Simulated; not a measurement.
# Single-point calculation, with input and output: Ge

- system: Ge (Fd-3m, 2 atoms in the cell)
- method: DFT PBEsol, scalar-relativistic, plane waves, PAW, no spin polarisation

The structure derives from an entry of the Crystallography Open Database. Figures and captions count atoms from 1; the log counts them from 0 in places.

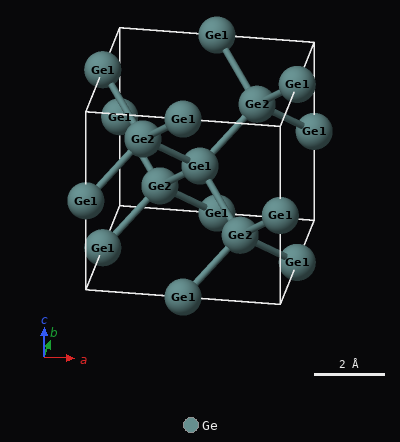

*The input geometry (ball-and-stick view of the cell 4 times as large as that of the calculation, set on its symmetry axes, seen at an oblique angle; atoms are numbered from 1 in the order of the input). An atom can appear more than once, as a periodic image.*

### Key numbers

```csv
quantity,value
outcome,converged
space group (tolerance 0.01 Å),Fd-3m (227)
electrons treated,28
free energy,−8506.9935 eV
Fermi energy,8.492 eV
gap on the k-point mesh,none (metallic)
pressure,0.67 GPa
largest force (length of the vector),under 0.001 eV/Å
hardware,"1 thread of Intel Xeon @ 2.70GHz, 189 GiB of memory available, shared host"
wall time,8.6 s
peak memory,0.4 GiB
```

### Input
```yaml
crystal:
  lattice:
    - [0.0, 2.82877, 2.82877]
    - [2.82877, 0.0, 2.82877]
    - [2.82877, 2.82877, 0.0]
  atoms:
    - { symbol: Ge, position: [0.5, 0.5, 0.5] }
    - { symbol: Ge, position: [0.75, 0.75, 0.75] }
basis:
  ecutwfc: 420
kpoints:
  mp_grid: { grid: [16, 16, 16] }
hamiltonian:
  xc: pbesol
scf:
  occupations: { method: gaussian, width: 0.15 }
output:
  forces: true
  stress: true
  eigenvalues: true
  write_density: true
  write_potential: true
  elf: true
  volumetric_format: npy
```

Run as:
```bash
dft run input.yaml --threads 1 --pin off --max-ram 2560MiB --backend cpu --events-out ev --progress --plain --runs-dir out
```

### Log
```
Engine: dft, x86_64-unknown-linux-gnu
Pseudopotentials: kind: paw
Pseudopotential: Ge, paw, valence charge 14, recommended cutoff 420 eV (normal), Ge.paw
Functional definition: PBEsol
  exchange = pbesol_x
  correlation = pbesol_c
Crystal: 2 atoms, lattice volume = 45.271 Å³
Basis set: ecut = 420 eV, 893 PW (Γ), exchange–correlation on 54×54×54 points (8 copies of the dense FFT grid, shifted against one another)
Bands: 18, of which v1, the nominal top of the filled ones, is band 14 counted from 1 (13 counted from 0)
Symmetry: 48 space group operations
Space group: Fd-3m (ITA 227), of the structure as read, at distance tolerance 3.6e-5 Å
k-points: 145 of 4096
Non-local potential: Ge, projectors of the file, l = 0: 2, l = 1: 2, l = 2: 3, l = 3: 1
PAW form: soft (Blöchl's): semilocal exchange-correlation on the pseudo side does not see the compensation charge
PAW frozen core: Ge, regenerated for the run's functional, and the local potential with it (the file was generated under x = pbe(κ = 0.804, μ = 0.2195149727645171), c = pbe(β = 0.06672455060314922))
PAW one-centre angular grid: Ge, 590 points (default); XC on 64 Gauss nodes
Initial density: superposition of atomic densities (neutral atoms: chi_scale 0, normalization atom), corrected by the library's trained network
Initial wavefunctions: pseudopotential atomic-orbital guess
Functional: x = pbesol(κ = 0.804, μ = 0.12345679012345678), c = pbesol(β = 0.046)
SCF iter   1: F=—  HF=-8506.994814 eV  |F-HF|=—  |Δ(HF+E_count)|=         —  Δρ=2.58e-3  dr2=3.54e-3  ethr=1.77e-3  ⟨swp⟩=5.2  Hψ=11958  notcnv=0
preconditioner: auto → Kerker (q_TF=auto, 2.518 Å⁻¹)  [metal: Δε(μ)=0.113 eV  Ē_g=23.358 eV  σ=0.150 eV  W_gap=0.40  n_scr=14 (ndim 8)  ℏωp=29.2 eV  f_vac=0.074  D(μ)=0.05/eV (n_scr^D=0)]
SCF iter   2: F=—  HF=-8506.993494 eV  |F-HF|=—  |Δ(HF+E_count)|=   1.32e-3  Δρ=1.82e-3  dr2=1.93e-3  ethr=1.27e-5  ⟨swp⟩=1.3  Hψ=3822  notcnv=0
SCF iter   3: F=—  HF=-8506.993573 eV  |F-HF|=—  |Δ(HF+E_count)|=   7.95e-5  Δρ=9.21e-4  dr2=2.02e-4  ethr=6.91e-6  ⟨swp⟩=2.0  Hψ=4641  notcnv=0
SCF iter   4: F=—  HF=-8506.993545 eV  |F-HF|=—  |Δ(HF+E_count)|=   2.87e-5  Δρ=4.51e-4  dr2=1.30e-4  ethr=7.23e-7  ⟨swp⟩=2.0  Hψ=4643  notcnv=0
SCF iter   5: F=—  HF=-8506.993468 eV  |F-HF|=—  |Δ(HF+E_count)|=   7.63e-5  Δρ=2.27e-4  dr2=1.45e-5  ethr=4.64e-7  ⟨swp⟩=2.0  Hψ=4643  notcnv=0
SCF iter   6: F=—  HF=-8506.993483 eV  |F-HF|=—  |Δ(HF+E_count)|=   1.50e-5  Δρ=3.98e-5  dr2=3.44e-7  ethr=5.18e-8  ⟨swp⟩=2.0  Hψ=4644  notcnv=0
SCF iter   7: F=—  HF=-8506.993484 eV  |F-HF|=—  |Δ(HF+E_count)|=   3.19e-7  Δρ=2.00e-5  dr2=7.03e-8  ethr=3.57e-10  ⟨swp⟩=8.4  Hψ=17975  notcnv=0
SCF iter   8: F=-8506.993484 eV  HF=-8506.993484 eV  |F-HF|=1.40e-8  |Δ(HF+E_count)|=   5.71e-8  Δρ=5.56e-6  dr2=5.69e-9  ethr=2.51e-10  ⟨swp⟩=7.0  Hψ=15242  notcnv=0
SCF 1 converged in 8 iterations: F = -8506.993484 eV  dr2 = 5.69e-9
  greatest PAW one-centre occupation: 0.998 electrons in one spin orbital (limit 2), on the Ge atom at site 1 (counted from 0), in its partial waves of l = 2
```

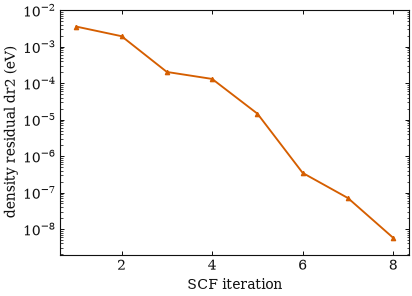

*Convergence of the self-consistent field: density residual dr2 against the SCF iteration.*

The residual falls at every step.

```
SCF converged after 8 iterations
Free energy (F): -8506.993484 eV
Harris-Foulkes:  -8506.993484 eV  (|F-HF|=1.40e-8)
Internal energy: -8506.992972 eV  (E = F + TS)
E sigma→0 (E₀):  -8506.993228 eV
Entropy (-TS):   -0.000512 eV (-0.256 meV/atom)
Fermi energy:    8.492004 eV
--- Per-component energies (eV) ---
  E_band       = -302.430713
  E_kinetic    = 223.260253
  E_local      = -4943.979294  (includes V_loc(G=0)·N_el)
  E_nonlocal   = 840.381009
  E_hartree    = 2167.086321
  E_xc         = -150.031756
  E_vxc        = -129.588673  (∫ρ·V_xc dr)
  E_paw        = -3958.278381  (= ΣΔE_a)
  E_vpaw       = -626.683551  (= ΣTr[D̂ρ^β])
  E_aug_tail   = 0.000701  (compensation charges beyond the density's cutoff)
  E_ewald      = -2687.267698
  E_core_change = 1.835872  (= ΣΔE_core)
  E_smearing   = -0.000512  (= −TS)
  E_closure    = -0.000000  (closes the sum)
  Σ components = -8506.993484   (vs F -8506.993484, Δ=0.00e0)
--- Forces (eV/Å), atoms counted from 1 ---
  atom   1  Ge     0.00000000    -0.00000000    -0.00000000
  atom   2  Ge     0.00000000     0.00000000     0.00000000
  max |Σ_I F_I| component: 7.40e-17 eV/Å
--- Stress (GPa, compression-positive) ---
        0.674547       0.000000       0.000000
        0.000000       0.674547       0.000000
        0.000000       0.000000       0.674547
  P = ⅓ Tr σ = 0.6745 GPa (6.745 kbar)
--- Band table (eV; the first three rows and the last of 145) ---
  k-point 0: bands = ["-16.3688", "-16.3688", "-16.3688", "-16.3325", "-16.3325", "-16.1208", "-16.1208", "-16.1208", "-16.1076", "-16.1076", "-4.3538", "8.4261", "8.4423", "8.4423", "8.4423", "10.9690", "10.9690", "10.9690"]
  k-point 1: bands = ["-16.3714", "-16.3714", "-16.3682", "-16.3291", "-16.3291", "-16.1252", "-16.1252", "-16.1216", "-16.1037", "-16.1037", "-4.3059", "7.2932", "8.3433", "8.3433", "9.2441", "11.1006", "11.1006", "11.1702"]
  k-point 2: bands = ["-16.3769", "-16.3769", "-16.3663", "-16.3211", "-16.3211", "-16.1329", "-16.1329", "-16.1238", "-16.0974", "-16.0974", "-4.1631", "6.0686", "8.1052", "8.1052", "9.4390", "11.4189", "11.4189", "11.8877"]
  k-point 144: bands = ["-16.4166", "-16.4166", "-16.2743", "-16.2743", "-16.2252", "-16.2252", "-16.1929", "-16.1929", "-16.0540", "-16.0540", "-0.3592", "-0.3592", "4.5051", "4.5051", "12.7242", "12.7242", "13.0755", "13.0755"]
```

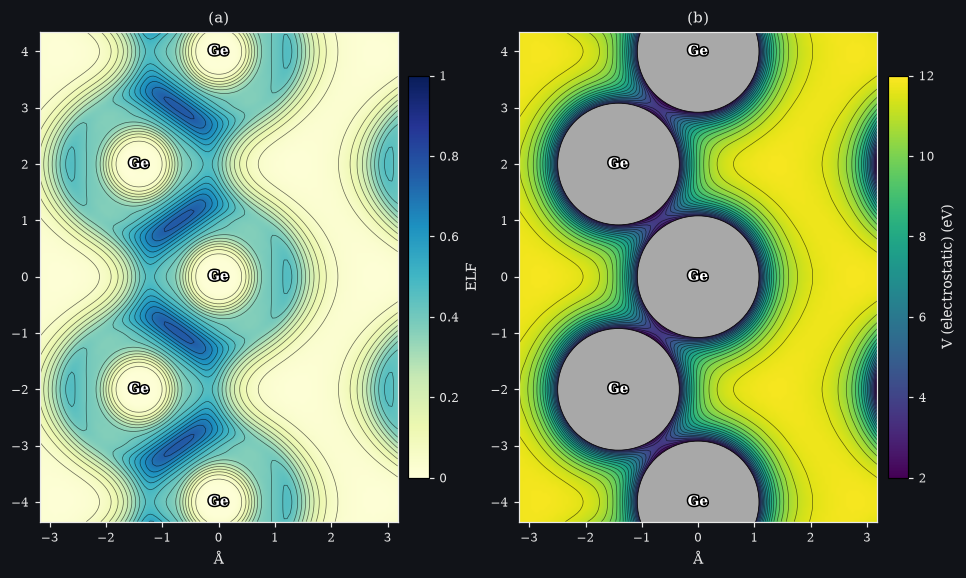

*(a) electron localisation function; (b) electrostatic potential (local pseudopotential plus Hartree) felt by an electron on the (011) plane of the conventional cell. Grey discs, where drawn, cover atomic cores.*

Ge–Ge (2.45 Å): the ELF peaks at about 0.75 between the atoms, which marks localised, shared-pair bonding. Outside the cores the potential energy rises away from the atoms and is highest about 2.4 Å from the nearest atoms; outside the discs it spans about 10 eV, and its zero is arbitrary. The plotted fields are those of the smooth pseudo-waves, so they aren't physical inside the PAW spheres.

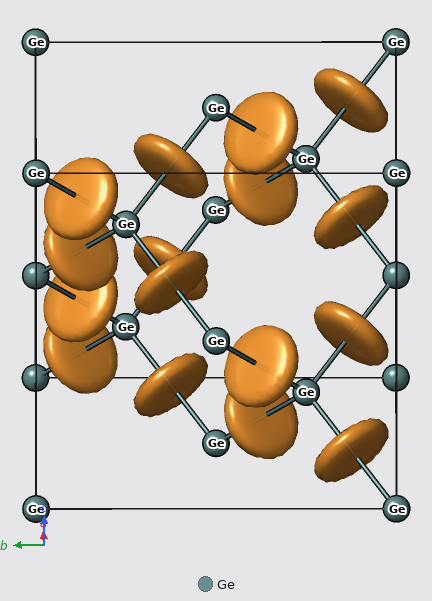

*Isosurface of the ELF at 0.65 (orange), seen at an oblique angle. Only the valence region is drawn (cores and ρ < 0.01 e/Å³ removed). Sticks mark near contacts. The outline is the cell set on symmetry axes.*

The ELF exceeds this value in 16 regions between bonded Ge–Ge atoms (shared pairs), counted in one cell of 8 atoms. Along the contacts the grid gives the following. Ge–Ge (2.45 Å): the ELF peaks at about 0.75 between the atoms, which marks a covalent bond.
